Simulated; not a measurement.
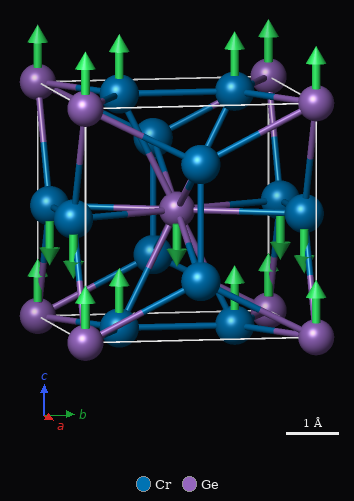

One vibrational mode of a crystal of Cr$_{3}$Ge at the zone centre. The green arrows are the displacements of the atoms (eigenvector over the root of the mass), of arbitrary overall length and sign. A ball-and-stick model of the cell of the calculation, seen slightly off an axis.

Computed with DFT PBE, scalar-relativistic, plane waves, PAW.

Input file:
```yaml
crystal:
  lattice:
    - [4.586381425, 0.0, 0.0]
    - [0.0, 4.586381425, 0.0]
    - [0.0, 0.0, 4.586381425]
  atoms:
    - { symbol: Cr, position: [0.25, 0.0, 0.5] }
    - { symbol: Cr, position: [0.75, 0.0, 0.5] }
    - { symbol: Cr, position: [0.0, 0.5, 0.25] }
    - { symbol: Cr, position: [0.0, 0.5, 0.75] }
    - { symbol: Cr, position: [0.5, 0.75, 0.0] }
    - { symbol: Cr, position: [0.5, 0.25, 0.0] }
    - { symbol: Ge, position: [0.0, 0.0, 0.0] }
    - { symbol: Ge, position: [0.5, 0.5, 0.5] }
basis:
  ecutwfc: 420
kpoints:
  mp_grid: { grid: [8, 8, 8] }
hamiltonian:
  xc: pbe
scf:
  occupations: { method: fermi_dirac, width: 0.15 }
output:
  eigenvalues: true
phonons:
  method: dfpt
  eigenvectors: true
```

Run as
```bash
dft run input.yaml --threads 1 --pin off --max-ram 2560MiB --backend cpu --events-out ev --progress --plain --runs-dir out
```

The frequencies depend somewhat on the k-mesh and the smearing.

### What mode is this, and where does it lie in the spectrum?

This is the T₂u mode (triply degenerate; one member of the set is drawn) at 313 cm⁻¹, the highest optical level, silent by symmetry (neither infrared- nor Raman-active). All motion is along c; atoms of one kind move against one another, with no net shift of any sublattice; the kinetic energy is shared as Cr 60 %, Ge 40 %.

Limits of the set-up: an element that often carries a moment was run without spin polarisation.

Time and hardware: the PBE phonon run behind this took 33 min of wall time on one thread of Intel Xeon at 2.5 GHz (Skylake/Cascade Lake), with a peak memory of 2.3 GiB. The host was shared, so the time is rough. The program was a development build.
